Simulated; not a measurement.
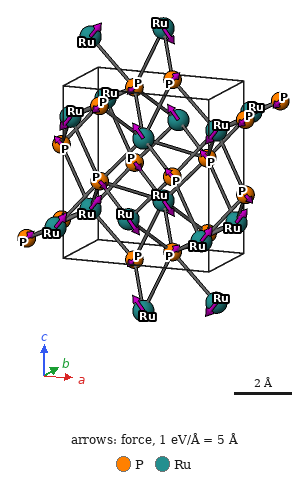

Starting geometry of solid PRu (set up in Pnma) with the computed forces as purple arrows. The picture is a ball-and-stick view of the cell of the calculation, seen slightly off an axis.

Case: volume × 1.03, shape and atoms relaxed.

These are results of DFT PBE, scalar-relativistic, plane waves, PAW, not measurements. Settings: plane-wave cutoff 420 eV; k-point mesh 6 × 12 × 6; occupations gaussian; smearing width 0.1 eV; no spin polarisation; cell relaxed at fixed volume; force threshold 0.01 eV/Å; at most 30 steps.

Question: Is this structure relaxed? If not, where do the atoms go?

Answer: It isn't relaxed: the largest force vector, on Ru atoms, is 0.14 eV/Å. The final displacements follow the starting forces only in part (cosine between the two patterns 0.75). The largest moves relative to the cell, 0.038 Å, are those of Ru atoms. Largest moves by element: Ru 0.038 Å, P 0.011 Å. The drawn cell changes at constant volume: a 5.607 → 5.599 Å (−0.1 %), b 3.188 → 3.202 Å (+0.4 %), c 6.264 → 6.247 Å (−0.3 %). Some distances before and after: P–Ru 2.389 → 2.366 Å, P–Ru 2.552 → 2.575 Å, P–Ru 2.377 → 2.355 Å, P–Ru 2.505 → 2.521 Å. The space group stays Pnma (No. 62). After 5 accepted moves (6 points after the start) the energy has fallen by 12.3 meV per cell of the calculation. The largest force component goes from 0.11 to 0.0093 eV/Å. The pressure goes from −6.54 to −5.31 GPa. The SCF was repeated once at an unchanged geometry on a basis and grid sized afresh for the cell, which shifted the energy by less than 0.05 meV per cell of the calculation at most. Cost: 100 s on 2 threads of Intel(R) Xeon(R) CPU @ 2.80GHz (Skylake/Cascade Lake), on a shared host, peak memory 0.77 GiB.
